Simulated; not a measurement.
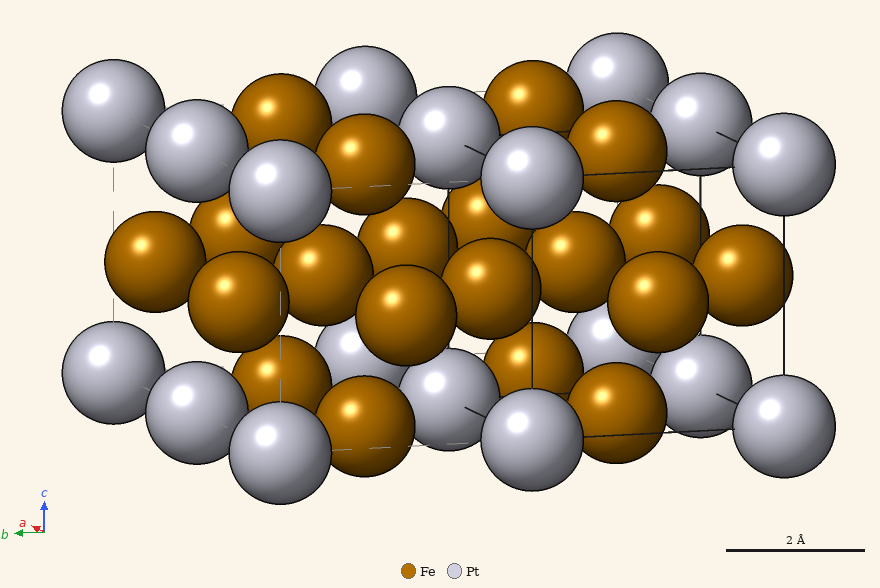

The figure gives a spheres-only picture of the atoms, viewed from a general direction. The solid box is one conventional unit cell, and 2×2×1 cells are shown. Cell: a = 3.870 Å, b = 3.870 Å, c = 3.870 Å, α = 90.00°, β = 90.00°, γ = 90.00°.

The structure is one of Fe₃Pt. It is primitive cubic, space group Pm-3m (No. 221). Its structure type: Cu₃Au (L1₂) type. In the cell are 3 Fe, 1 Pt, which makes 1 formula unit. About every Fe there are eight Fe and four Pt in a cuboctahedral arrangement (about 2.7 Å to Fe, 2.7 Å to Pt). Around each Pt lie twelve Fe in a cuboctahedral arrangement at about 2.7 Å.

The initial geometry was a structure as deposited in the Crystallography Open Database. Earlier steps of the study may have refined or changed the cell and positions. It was the input of a calculation with the program.

At this level of theory the cell isn't at rest (stretched, at -20 GPa), so its distances can differ from those at equilibrium, the more so the softer the solid.

The PBE single point behind this (4 atoms in its input) took 16 s on 2 threads (processor not recorded). The program was a development build.
